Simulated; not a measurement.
System: MgSe, space group P6_3mc (No. 186).

Starting cell:
```
Mg Se
1.0
     4.25565    0.00000    0.00000
    -2.12783    3.68550    0.00000
     0.00000    0.00000    6.86488
Mg Se
2 2
Direct
  0.66667 0.33333 0.49810
  0.33333 0.66667 0.99810
  0.66667 0.33333 0.87690
  0.33333 0.66667 0.37690
```

How it was computed, with an electronic-structure code: third-order Birch-Murnaghan fit to density functional energies at scaled volumes of the given relaxed cell, shape and atoms relaxed at each volume (as far as symmetry leaves them free); energies count from the fitted minimum; plane waves with PAW datasets, Γ-centred k mesh. Level: PBE, no spin polarisation.

- wave cutoff: 420 eV
- k mesh: 6×6×4
- occupations: Gaussian
- smearing width: 0.02 eV

Predict the energy above the minimum and pressure against volume. The volume takes the values 23.687, 24.495, 25.302, 26.110, 26.918, 27.725, 28.533, 29.609 Å³/atom.

A third-order Birch–Murnaghan fit gives V0 = 26.94 Å³/atom, B0 = 44.9 GPa and B′ = 4.0. The energy above the minimum is 68.0 meV/atom at volume 23.687 Å³/atom and 31.7 meV/atom at 29.609 Å³/atom; the lowest computed point is at volume 26.918 Å³/atom (0.0 meV/atom). The pressure falls from 7.49 GPa at volume 23.687 Å³/atom to −3.50 GPa at 29.609 Å³/atom, and changes sign near 26.9 Å³/atom.

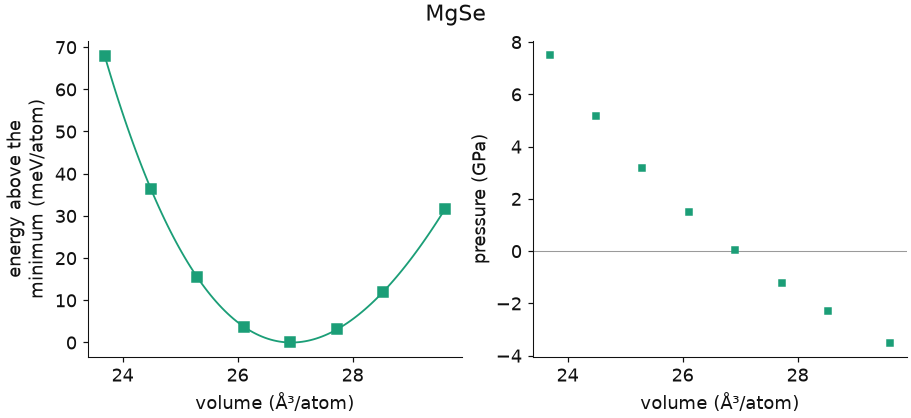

Wall times with 4 atoms in the input, where recorded: PBE fixed-volume relaxation (7 runs), 16 to 25 s each; PBE cell relaxation, 31 s. They ran on one thread of Intel Xeon Platinum 8259CL (Skylake/Cascade Lake). Each time covers all that its run computed. The hosts were shared with other jobs. The program was a development build.
